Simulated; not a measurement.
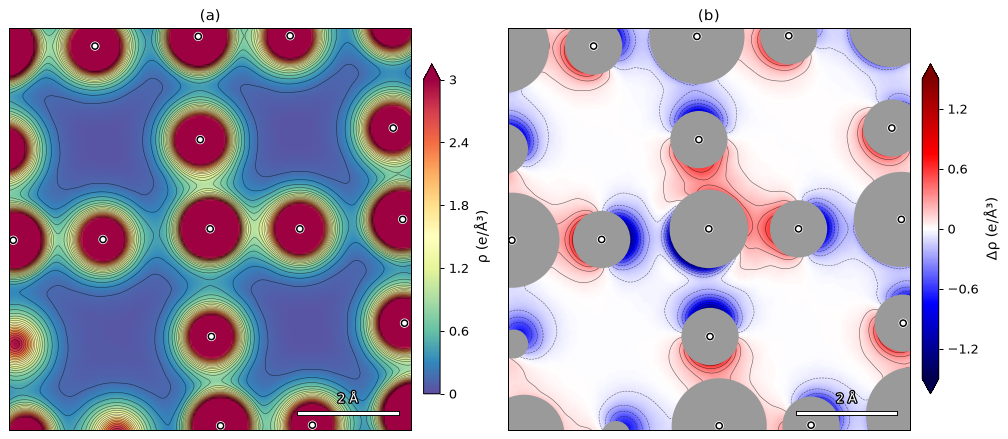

A point defect in BaTiO3, in a 40-site supercell (relaxed): (a) valence pseudo-density and (b) its difference from the perfect crystal, on a plane through the defect site (centre) and two of its neighbours; periodic copies of the defect may show near the edges. Circles mark nuclei; grey discs cover the cores in (b).

Host space group Pm-3m; k mesh 2×2×2, Gaussian smearing of 0.05 eV; spin-polarised. Periodic copies of the defect are only 8.0 Å apart, so its states may overlap. The defect started at one place with small seeded moments; other sites and spin states weren't tried.

Method: DFT PBE, scalar-relativistic, plane waves, PAW.

Q: Which defect is it: As on a titanium site, a titanium vacancy or an oxygen vacancy?

A: As on a titanium site: the site holds an atom whose density differs from that of its host twins. Counted by group (filled d shells left out), the cell holds 1 valence electron more than the perfect one, and no moment. The electron count is odd, yet no moment remains: both spins share partly filled bands (by smearing, or filled at some k-points only), which isn't shown to be the ground state.

Cost: 3 timed runs behind this (inputs of 40 atoms) took 7.1 s to 5.4 min of wall time each, on 4 threads of Arm Neoverse V1. Launch command: `dft run input.yaml --threads 4 --pin off --max-ram 10240MiB --backend cpu --events-out ev --progress --plain --runs-dir out`. The machines were shared with other jobs. The program was a development build.
